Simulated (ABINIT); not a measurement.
Cu: geometry relaxation (part 3 of 3)

The same run, continued: Cu (2 atoms in the cell); Kohn-Sham DFT of a periodic cell, LDA, JTH PAW LDA v2.0, no spin polarisation (ABINIT 10.8.3); cutoff 707.5 eV, 8×8×8 k-mesh, fermi-dirac of 0.05 eV. The structure derives from a Materials Project entry.

Geometry of the input (Å; fractional positions):
```
1.2185  -3.9764  0.0000
1.2185  3.9764  0.0000
0.0000  0.0000  2.4755
Cu 0.8661  0.1339  0.7500
Cu 0.1339  0.8661  0.2500
```

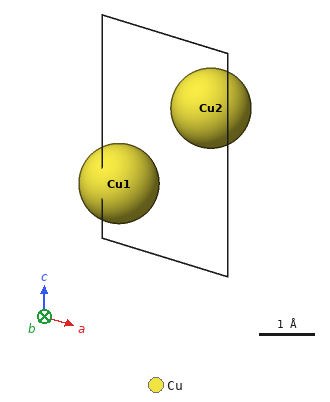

**Figure 1.** The geometry at step 3 of the log (spheres-only view of the reduced cell, along the b axis; atoms are numbered from 1 in the order of the input).

### The program's output, continued
```
 At SCF step    7       nres2   =  5.50E-10 < tolvrs=  1.00E-09 =>converged.

 Cartesian components of stress tensor (hartree/bohr^3)
  sigma(1 1)= -1.53776390E-06  sigma(3 2)=  0.00000000E+00
  sigma(2 2)=  4.61808620E-06  sigma(3 1)=  0.00000000E+00
  sigma(3 3)= -8.81867275E-07  sigma(2 1)=  0.00000000E+00

--- !ResultsGS
iteration_state: {dtset: 1, itime: 5, icycle: 1, }
comment   : Summary of ground state results
lattice_vectors:
- [  2.2729569,  -7.3791519,   0.0000000, ]
- [  2.2729569,   7.3791519,   0.0000000, ]
- [  0.0000000,   0.0000000,   4.5964934, ]
lattice_lengths: [   7.72128,    7.72128,    4.59649, ]
lattice_angles: [ 90.000,  90.000, 145.760, ] # degrees, (23, 13, 12)
lattice_volume:   1.5418932E+02
convergence: {deltae:  2.655E-11, res2:  5.498E-10, residm:  1.328E-05, diffor: null, }
etotal    :  -3.96196858E+02
entropy   :   0.00000000E+00
fermie    :   2.71160065E-01
cartesian_stress_tensor: # hartree/bohr^3
- [ -1.53776390E-06,   0.00000000E+00,   0.00000000E+00, ]
- [  0.00000000E+00,   4.61808620E-06,   0.00000000E+00, ]
- [  0.00000000E+00,   0.00000000E+00,  -8.81867275E-07, ]
pressure_GPa:  -2.1560E-02
xred      :
- [  8.6607E-01,   1.3393E-01,   7.5000E-01, Cu]
- [  1.3393E-01,   8.6607E-01,   2.5000E-01, Cu]
cartesian_forces: # hartree/bohr
- [  5.74903489E-21,  -2.15881786E-04,  -0.00000000E+00, ]
- [ -5.74903489E-21,   2.15881786E-04,  -0.00000000E+00, ]
force_length_stats: {min:   2.15881786E-04, max:   2.15881786E-04, mean:   2.15881786E-04, }
...

 Integrated electronic density in atomic spheres:
 ------------------------------------------------
 Atom  Sphere_radius  Integrated_density
    1        2.00090         17.42464416
    2        2.00090         17.42464416

---OUTPUT-----------------------------------------------------------------------

 Cartesian coordinates (xcart) [bohr]
  2.27295691004884E+00 -5.40254144083359E+00  3.44737007626661E+00
  2.27295691004884E+00  5.40254144083359E+00  1.14912335875554E+00
 Reduced coordinates (xred)
  8.66067912549811E-01  1.33932087450189E-01  7.50000000000000E-01
  1.33932087450189E-01  8.66067912549811E-01  2.50000000000000E-01
 Cartesian forces (fcart) [Ha/bohr]; max,rms= 2.15882E-04 1.24639E-04 (free atoms)
  5.74903488653874E-21 -2.15881785540772E-04 -0.00000000000000E+00
 -5.74903488653874E-21  2.15881785540772E-04 -0.00000000000000E+00
 Gradient of E wrt nuclear positions in reduced coordinates (gred)
 -1.59302448086934E-03  1.59302448086934E-03 -0.00000000000000E+00
  1.59302448086934E-03 -1.59302448086934E-03 -0.00000000000000E+00
 Scale of Primitive Cell (acell) [bohr]
  7.72128327379944E+00  7.72128327379944E+00  4.59649343502215E+00
 Real space primitive translations (rprimd) [bohr]
  2.27295691004884E+00 -7.37915186720778E+00  0.00000000000000E+00
  2.27295691004884E+00  7.37915186720778E+00  0.00000000000000E+00
  0.00000000000000E+00  0.00000000000000E+00  4.59649343502215E+00
 Unitary Cell Volume (ucvol) [Bohr^3]=  1.54189319205507E+02
 Angles (23,13,12)= [degrees]
  9.00000000000000E+01  9.00000000000000E+01  1.45759808753937E+02
 Lengths [Bohr]
  7.72128327379944E+00  7.72128327379944E+00  4.59649343502215E+00
 Stress tensor in cartesian coordinates (strten) [Ha/bohr^3]
 -1.53776390335314E-06  0.00000000000000E+00  0.00000000000000E+00
  0.00000000000000E+00  4.61808620115522E-06  0.00000000000000E+00
  0.00000000000000E+00  0.00000000000000E+00 -8.81867274996062E-07
 Total energy (etotal) [Ha]= -3.96196857776750E+02

 Difference of energy with previous step (new-old):
           Absolute (Ha)=-3.44944E-07
           Relative     =-8.70639E-10

--- Iteration: ( 6/60) Internal Cycle: (1/1)
--------------------------------------------------------------------------------

---SELF-CONSISTENT-FIELD CONVERGENCE--------------------------------------------

--- !BeginCycle
iteration_state: {dtset: 1, itime: 6, icycle: 1, }
solver: {iscf: 17, nstep: 100, nline: 4, wfoptalg: 10, }
tolerances: {tolvrs: 1.00E-09, }
...

     iter   Etot(hartree)      deltaE(h)  residm     nres2
 ETOT  1  -396.19686832952    -3.962E+02 9.642E-02 1.570E-02
 ETOT  2  -396.19686682988     1.500E-06 3.791E-03 7.130E-03
 ETOT  3  -396.19686520834     1.622E-06 3.784E-04 6.949E-03
 ETOT  4  -396.19685818118     7.027E-06 6.172E-05 2.797E-06
 ETOT  5  -396.19685828538    -1.042E-07 1.748E-05 3.275E-06
 ETOT  6  -396.19685828132     4.061E-09 2.927E-06 5.397E-07
 ETOT  7  -396.19685828029     1.031E-09 6.868E-06 4.263E-08
 ETOT  8  -396.19685828023     5.815E-11 1.117E-06 3.800E-09
 ETOT  9  -396.19685828023     2.103E-12 5.070E-06 4.770E-10

 At SCF step    9       nres2   =  4.77E-10 < tolvrs=  1.00E-09 =>converged.

 Cartesian components of stress tensor (hartree/bohr^3)
  sigma(1 1)=  1.66923871E-06  sigma(3 2)=  0.00000000E+00
  sigma(2 2)=  1.24073570E-06  sigma(3 1)=  0.00000000E+00
  sigma(3 3)= -9.90431610E-07  sigma(2 1)=  0.00000000E+00

--- !ResultsGS
iteration_state: {dtset: 1, itime: 6, icycle: 1, }
comment   : Summary of ground state results
lattice_vectors:
- [  2.2735862,  -7.3753556,   0.0000000, ]
- [  2.2735862,   7.3753556,   0.0000000, ]
- [  0.0000000,   0.0000000,   4.5973209, ]
lattice_lengths: [   7.71784,    7.71784,    4.59732, ]
lattice_angles: [ 90.000,  90.000, 145.734, ] # degrees, (23, 13, 12)
lattice_volume:   1.5418041E+02
convergence: {deltae:  2.103E-12, res2:  4.770E-10, residm:  5.070E-06, diffor: null, }
etotal    :  -3.96196858E+02
entropy   :   0.00000000E+00
fermie    :   2.71178374E-01
cartesian_stress_tensor: # hartree/bohr^3
- [  1.66923871E-06,   0.00000000E+00,   0.00000000E+00, ]
- [  0.00000000E+00,   1.24073570E-06,   0.00000000E+00, ]
- [  0.00000000E+00,   0.00000000E+00,  -9.90431610E-07, ]
pressure_GPa:  -1.8825E-02
xred      :
- [  8.6613E-01,   1.3387E-01,   7.5000E-01, Cu]
- [  1.3387E-01,   8.6613E-01,   2.5000E-01, Cu]
cartesian_forces: # hartree/bohr
- [  7.92064124E-22,  -2.52561534E-06,   1.09818521E-29, ]
- [ -7.92064124E-22,   2.52561534E-06,  -1.09818521E-29, ]
force_length_stats: {min:   2.52561534E-06, max:   2.52561534E-06, mean:   2.52561534E-06, }
...

 Integrated electronic density in atomic spheres:
 ------------------------------------------------
 Atom  Sphere_radius  Integrated_density
    1        2.00090         17.42381011
    2        2.00090         17.42381011

---OUTPUT-----------------------------------------------------------------------

 Cartesian coordinates (xcart) [bohr]
  2.27358618619461E+00 -5.40070475559165E+00  3.44799066737464E+00
  2.27358618619461E+00  5.40070475559165E+00  1.14933022245821E+00
 Reduced coordinates (xred)
  8.66131821313489E-01  1.33868178686512E-01  7.50000000000000E-01
  1.33868178686512E-01  8.66131821313489E-01  2.50000000000000E-01
 Cartesian forces (fcart) [Ha/bohr]; max,rms= 2.52562E-06 1.45816E-06 (free atoms)
  7.92064124400863E-22 -2.52561534306441E-06  1.09818520708004E-29
 -7.92064124400863E-22  2.52561534306441E-06 -1.09818520708004E-29
 Gradient of E wrt nuclear positions in reduced coordinates (gred)
 -1.86273112579366E-05  1.86273112579366E-05 -5.04870979341447E-29
  1.86273112579366E-05 -1.86273112579366E-05  5.04870979341447E-29
 Scale of Primitive Cell (acell) [bohr]
  7.71784065251312E+00  7.71784065251312E+00  4.59732088983286E+00
 Real space primitive translations (rprimd) [bohr]
  2.27358618619461E+00 -7.37535559763251E+00  0.00000000000000E+00
  2.27358618619461E+00  7.37535559763251E+00  0.00000000000000E+00
  0.00000000000000E+00  0.00000000000000E+00  4.59732088983286E+00
 Unitary Cell Volume (ucvol) [Bohr^3]=  1.54180411413397E+02
 Angles (23,13,12)= [degrees]
  9.00000000000000E+01  9.00000000000000E+01  1.45734286858823E+02
 Lengths [Bohr]
  7.71784065251312E+00  7.71784065251312E+00  4.59732088983286E+00
 Stress tensor in cartesian coordinates (strten) [Ha/bohr^3]
  1.66923870680014E-06  0.00000000000000E+00  0.00000000000000E+00
  0.00000000000000E+00  1.24073569741923E-06  0.00000000000000E+00
  0.00000000000000E+00  0.00000000000000E+00 -9.90431609892983E-07
 Total energy (etotal) [Ha]= -3.96196858280229E+02

 Difference of energy with previous step (new-old):
           Absolute (Ha)=-5.03479E-07
           Relative     =-1.27078E-09

 At Broyd/MD step   6, gradients are converged :
  max grad (force/stress) = 1.6692E-04 < tolmxf= 2.0000E-04 ha/bohr (free atoms)

================================================================================

 ----iterations are completed or convergence reached----

 Mean square residual over all n,k,spin=   21.919E-10; max=  50.699E-07
 reduced coordinates (array xred) for    2 atoms
       0.866131821313      0.133868178687      0.750000000000
       0.133868178687      0.866131821313      0.250000000000
 rms dE/dt=  1.5209E-05; max dE/dt=  1.8627E-05; dE/dt below (all hartree)
    1      -0.000018627311      0.000018627311     -0.000000000000
    2       0.000018627311     -0.000018627311      0.000000000000

 cartesian coordinates (angstrom) at end:
    1      1.20312999594183    -2.85792987753570     1.82459808334306
    2      1.20312999594183     2.85792987753570     0.60819936111435

 cartesian forces (hartree/bohr) at end:
    1      0.00000000000000    -0.00000252561534     0.00000000000000
    2     -0.00000000000000     0.00000252561534    -0.00000000000000
 frms,max,avg= 1.4581647E-06 2.5256153E-06   0.000E+00  0.000E+00  0.000E+00 h/b

 cartesian forces (eV/Angstrom) at end:
    1      0.00000000000000    -0.00012987236268     0.00000000000000
    2     -0.00000000000000     0.00012987236268    -0.00000000000000
 frms,max,avg= 7.4981844E-05 1.2987236E-04   0.000E+00  0.000E+00  0.000E+00 e/A
 length scales=  7.717840652513  7.717840652513  4.597320889833 bohr
              =  4.084105387920  4.084105387920  2.432797444457 angstroms
 Fermi (or HOMO) energy (eV) =   7.37914   Average Vxc (eV)= -12.35230
 Eigenvalues (   eV  ) for nkpt= 105  k points:
 kpt#   1, nband= 23, wtk=  0.00195, kpt=  0.0000  0.0000  0.0000 (reduced coord)
-104.55975 -104.53516  -62.45570  -62.35549  -62.30935  -62.30167  -62.28156  -62.26479
  -2.29430    2.07717    2.89509    3.41296    4.15976    4.45090    4.91144    5.25045
   5.46873    5.62314    5.89069    7.20987   12.47151   22.54678   26.11681
 prteigrs : prtvol=0 or 1, do not print more k-points.

--- !EnergyTerms
iteration_state     : {dtset: 1, itime: 6, icycle: 1, }
comment             : Components of total free energy in Hartree
kinetic             :  2.21555824802422E+01
hartree             :  8.26404848924066E+01
xc                  : -5.52861816975150E+00
Ewald energy        : -2.42954979410919E+02
psp_core            :  1.79114449829730E+01
local_psp           : -2.06608954131913E+02
PAW spherical_terms : -6.38115239080646E+01
internal            : -3.96196563265027E+02
'-kT*entropy'       : -2.95172405970296E-04
total_energy        : -3.96196858437433E+02
total_energy_eV     : -1.07810657443852E+04
...

--- !EnergyTermsDC
iteration_state     : {dtset: 1, itime: 6, icycle: 1, }
comment             : '"Double-counting" decomposition of free energy'
band_energy         : -3.95112972463005E+01
Ewald energy        : -2.42954979410919E+02
psp_core            :  1.79114449829730E+01
xc_dc               : -8.09983308459658E+01
PAW spherical_terms : -5.06434005876106E+01
internal            : -3.96196563107823E+02
'-kT*entropy'       : -2.95172405970296E-04
total_energy_dc     : -3.96196858280229E+02
total_energy_dc_eV  : -1.07810657401075E+04
...

--- !EnergyTermsWithPAWCore
iteration_state     : {dtset: 1, itime: 6, icycle: 1, }
comment             : 'Components of total free energy, including PAW core contributions'
Total energy        : -3.30486318198934E+03
Total energy DC     : -3.30486318183213E+03
Total energy (eV)   : -8.99299085352337E+04
Total energy DC (eV): -8.99299085309560E+04
...

 rms coord change=  1.2482E-06   atom, delta coord (reduced):
     1       -0.000001528687      0.000001528687      0.000000000000
     2        0.000001528687     -0.000001528687      0.000000000000

 Cartesian components of stress tensor (hartree/bohr^3)
  sigma(1 1)=  1.66923871E-06  sigma(3 2)=  0.00000000E+00
  sigma(2 2)=  1.24073570E-06  sigma(3 1)=  0.00000000E+00
  sigma(3 3)= -9.90431610E-07  sigma(2 1)=  0.00000000E+00

-Cartesian components of stress tensor (GPa)         [Pressure= -1.8825E-02 GPa]
- sigma(1 1)=  4.91106983E-02  sigma(3 2)=  0.00000000E+00
- sigma(2 2)=  3.65037045E-02  sigma(3 1)=  0.00000000E+00
- sigma(3 3)= -2.91395040E-02  sigma(2 1)=  0.00000000E+00

== END DATASET(S) ==============================================================
================================================================================

 -outvars: echo values of variables after computation  --------
            acell      7.7178406525E+00  7.7178406525E+00  4.5973208898E+00 Bohr
           etotal     -3.9619685828E+02
            fcart      7.9206412440E-22 -2.5256153431E-06  1.0981852071E-29
                      -7.9206412440E-22  2.5256153431E-06 -1.0981852071E-29
            rprim      2.9458838146E-01 -9.5562423866E-01  0.0000000000E+00
                       2.9458838146E-01  9.5562423866E-01  0.0000000000E+00
                       0.0000000000E+00  0.0000000000E+00  1.0000000000E+00
           strten      1.6692387068E-06  1.2407356974E-06 -9.9043160989E-07
                       0.0000000000E+00  0.0000000000E+00  0.0000000000E+00
           xangst      1.2031299959E+00 -2.8579298775E+00  1.8245980833E+00
                       1.2031299959E+00  2.8579298775E+00  6.0819936111E-01
             xred      8.6613182131E-01  1.3386817869E-01  7.5000000000E-01
                       1.3386817869E-01  8.6613182131E-01  2.5000000000E-01
 Calculation completed.
```

### Trajectory as extended XYZ (Å, eV, eV/Å), 6 frames, from step=0 to step=5
```
2
Lattice="1.2185 -3.9764 0.0000 1.2185 3.9764 0.0000 0.0000 0.0000 2.4755" Properties=species:S:1:pos:R:3:forces:R:3 step=0 energy=-10781.03708
Cu    1.2185   -2.9118    1.8566    0.0000   0.0519   0.0000
Cu    1.2185    2.9118    0.6189    0.0000  -0.0519   0.0000
2
Lattice="1.2107 -3.9434 0.0000 1.2107 3.9434 0.0000 0.0000 0.0000 2.4549" Properties=species:S:1:pos:R:3:forces:R:3 step=1 energy=-10781.05755
Cu    1.2107   -2.8871    1.8412    0.0000   0.0176   0.0000
Cu    1.2107    2.8871    0.6137    0.0000  -0.0176   0.0000
2
Lattice="1.2018 -3.9030 0.0000 1.2018 3.9030 0.0000 0.0000 0.0000 2.4302" Properties=species:S:1:pos:R:3:forces:R:3 step=2 energy=-10781.06565
Cu    1.2018   -2.8572    1.8226    0.0000  -0.0224   0.0000
Cu    1.2018    2.8572    0.6075    0.0000   0.0224   0.0000
2
Lattice="1.2026 -3.9054 0.0000 1.2026 3.9054 0.0000 0.0000 0.0000 2.4322" Properties=species:S:1:pos:R:3:forces:R:3 step=3 energy=-10781.06572
Cu    1.2026   -2.8591    1.8241    0.0000  -0.0153   0.0000
Cu    1.2026    2.8591    0.6080    0.0000   0.0153   0.0000
2
Lattice="1.2028 -3.9049 0.0000 1.2028 3.9049 0.0000 0.0000 0.0000 2.4324" Properties=species:S:1:pos:R:3:forces:R:3 step=4 energy=-10781.06573
Cu    1.2028   -2.8589    1.8243    0.0000  -0.0111   0.0000
Cu    1.2028    2.8589    0.6081    0.0000   0.0111   0.0000
2
Lattice="1.2031 -3.9029 0.0000 1.2031 3.9029 0.0000 0.0000 0.0000 2.4328" Properties=species:S:1:pos:R:3:forces:R:3 step=5 energy=-10781.06574
Cu    1.2031   -2.8579    1.8246    0.0000  -0.0001   0.0000
Cu    1.2031    2.8579    0.6082    0.0000   0.0001   0.0000
```

### Results in brief

| quantity | value |
| --- | --- |
| outcome | converged |
| space group (tolerance 0.01 Å) | Cmcm (63) |
| electrons treated | 38 |
| free energy | −10781.0657 eV |
| Fermi energy | 7.379 eV |
| gap on the k-point mesh | none (metallic) |
| pressure | −0.02 GPa |
| final volume | 22.85 Å³ |
| largest force (length of the vector) at the end | under 0.001 eV/Å |
| final cell | a = 4.084 Å, b = 4.084 Å, c = 2.433 Å, α = 90.00°, β = 90.00°, γ = 145.73° |
| hardware | 1 thread of Arm Neoverse V2, 24 GiB of memory available, shared host |
| wall time | 8.9 min |
| peak memory | 0.19 GiB |
